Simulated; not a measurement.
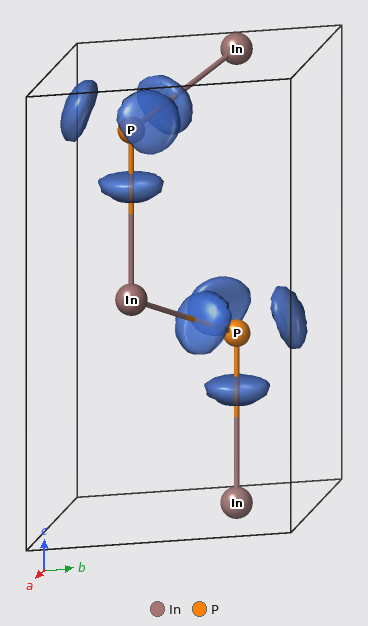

*InP. Isosurface of the electron localisation function at 0.85 (blue), seen slightly off an axis. Core shells and regions of very low density are left out. Sticks mark near contacts.*

Space group P6₃mc; a structure from a database of computed crystals, not necessarily the ambient phase.

Theory: Kohn-Sham DFT of a periodic cell, BLYP with D3(BJ), built-in PAW.

Core electrons are frozen (PAW), and the valence fields are smoothed inside the atomic spheres.

Input

```
crystal:
  lattice:
    - [4.1681106533, 0.0, 0.0]
    - [-2.0840553266, 3.6096897115, 0.0]
    - [0.0, 0.0, 6.83999007]
  atoms:
    - { symbol: In, position: [0.3333333333, 0.6666666667, 0.00019625] }
    - { symbol: In, position: [0.6666666667, 0.3333333333, 0.50019625] }
    - { symbol: P, position: [0.3333333333, 0.6666666667, 0.37480475] }
    - { symbol: P, position: [0.6666666667, 0.3333333333, 0.87480475] }
hamiltonian:
  xc: blyp
  pseudopotentials: { kind: paw }
  dispersion: d3bj
kpoints:
  mp_grid: { grid: [7, 7, 4] }
scf:
  occupations: { method: fermi_dirac, width: 0.05 }
output:
  forces: true
  stress: true
  write_density: true
  write_potential: true
  elf: true
  volumetric_format: npy
relax:
  f_tol: 0.01
  max_steps: 40
  cell: { stress_tol: 0.05 }
```

Command:

```sh
dft run input.yaml --threads 2 --pin off --max-ram 5632MiB --backend cpu --events-out ev --progress --plain --runs-dir out
```

Below, planes, directions and counts refer to the conventional cell (a = 4.17 Å, b = 4.17 Å, c = 6.86 Å, α = 90.00°, β = 90.00°, γ = 120.00°).

The fields are those of the relaxed geometry.

### Describe the localisation domains.

At this value the surface marks out eight lobes of the valence shell of P pointing towards In (polar bonds), counted in one cell of 4 atoms. Regions shared between cells count once. Along the contacts the grid gives the following. In–P (2.56 Å): the ELF peaks at about 0.90 in the valence shell of P, 0.9 Å from its nucleus, and is about 0.55 at the midpoint.

The BLYP+D3(BJ) cell relaxation behind this (4 atoms in its input) took 23 s of wall time on 2 threads of AMD EPYC (Zen 3), with a peak memory of 0.4 GiB. The host was shared with other jobs. The program was a development build.
